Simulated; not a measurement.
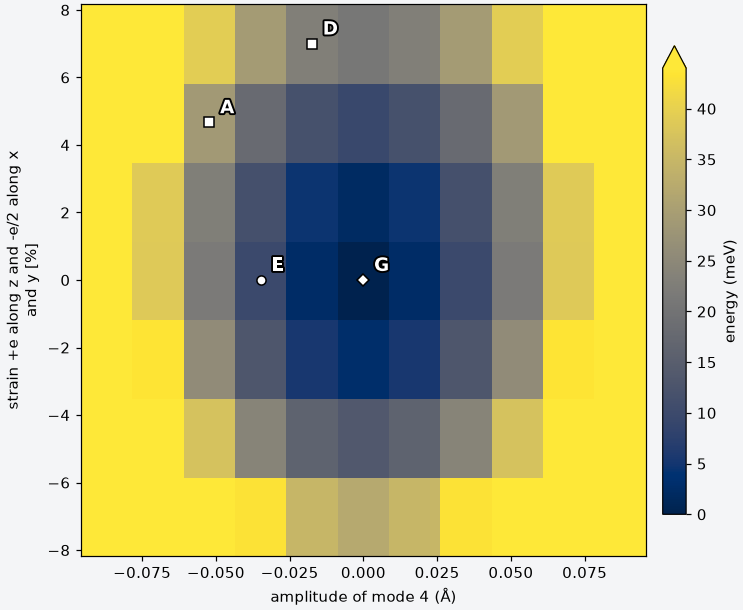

InPd (Pm-3m, No. 221; 2 atoms in the cell). 
- The energy is mapped over a normal mode and a strain (zone-centre modes of the 2-atom cell of this scan) (x, y and z along the cube axes).
- Coordinates scanned: (1) amplitude of mode 4 (145 cm⁻¹), largest displacement in the unstrained cell; (2) strain +e along z and -e/2 along x and y.
- Nothing is relaxed (the pattern is fixed in fractional coordinates).
- Grid: 11 × 7 points; 42 points were computed and 35 follow by symmetry.
- Points are written as (first, second).
- Energies: meV per cell, counted from the lowest grid point.
- Theory: DFT PBEsol, scalar-relativistic, plane waves, PAW. Settings: cutoff 420 eV, k-mesh 14×14×14, gaussian smearing 0.15 eV, no spin polarisation.

In the figure: one coloured cell a grid point, one colour for all values above the top of the scale, lettered points.

### Is D the lowest point of the computed grid?

No. D lies 23 meV above the lowest grid point, which is at (0.000 Å, 0.00 %).

### Rank the lettered points by energy, lowest first.

G (0 meV), E (10 meV), D (23 meV), A (29 meV).

Timing: the run behind this (2 atoms in its input) took 4.9 min of wall time on one thread of AMD EPYC 9R45 (Zen 5). The command was `dft run input.yaml --threads 1 --pin off --max-ram 2048MiB --backend cpu --events-out ev --progress --plain --runs-dir out`. The host was shared with other jobs. The program was a development build.
